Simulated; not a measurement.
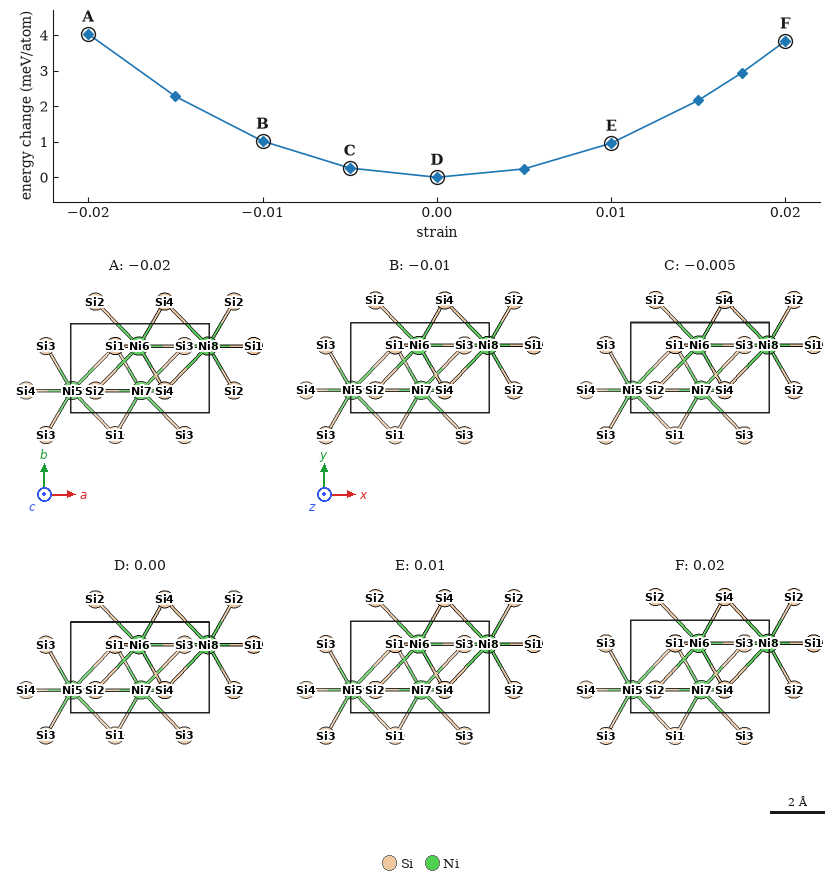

Energy scan for a crystal of SiNi (Pnma), in which the cell is strained along y alone, with the atoms kept at their fractional coordinates. x, y and z are the Cartesian axes of the input. The lettered frames are marked on the plot. A ball-and-stick model of the cell of the calculation, seen along the c axis.

Computed with DFT PBE, scalar-relativistic, plane waves, PAW. Settings: plane-wave cutoff 420 eV; k-point mesh 8 × 12 × 8; occupations gaussian; smearing width 0.15 eV; no spin polarisation. Energies (free energies at the smearing named) are counted from the relaxed crystal.

Question: What does the scan show?

Answer: Of the computed points the lowest is at the strain 0.00, 0.00 meV/atom. The end points stand at 4.03 meV/atom (−0.02) and 3.84 meV/atom (0.02). The curvature at zero strain, (1/V) d²E/dε², is about 260 GPa; it is C₂₂ with clamped ions. The distortion keeps the space group Pnma. At the strain −0.02 the cell of the drawing goes b 3.375 → 3.308 Å.

Limits of the set-up: an element that often carries a moment was run without spin polarisation.

Cost: 10 of the runs behind this (PBE single point; inputs of 8 atoms) needed 20 to 81 s of wall time each (median 20 s), on 2 threads of Arm Neoverse V2 or Intel Xeon at 2.5 GHz (Skylake/Cascade Lake). The hosts were shared, so the times are rough. The program was a development build.
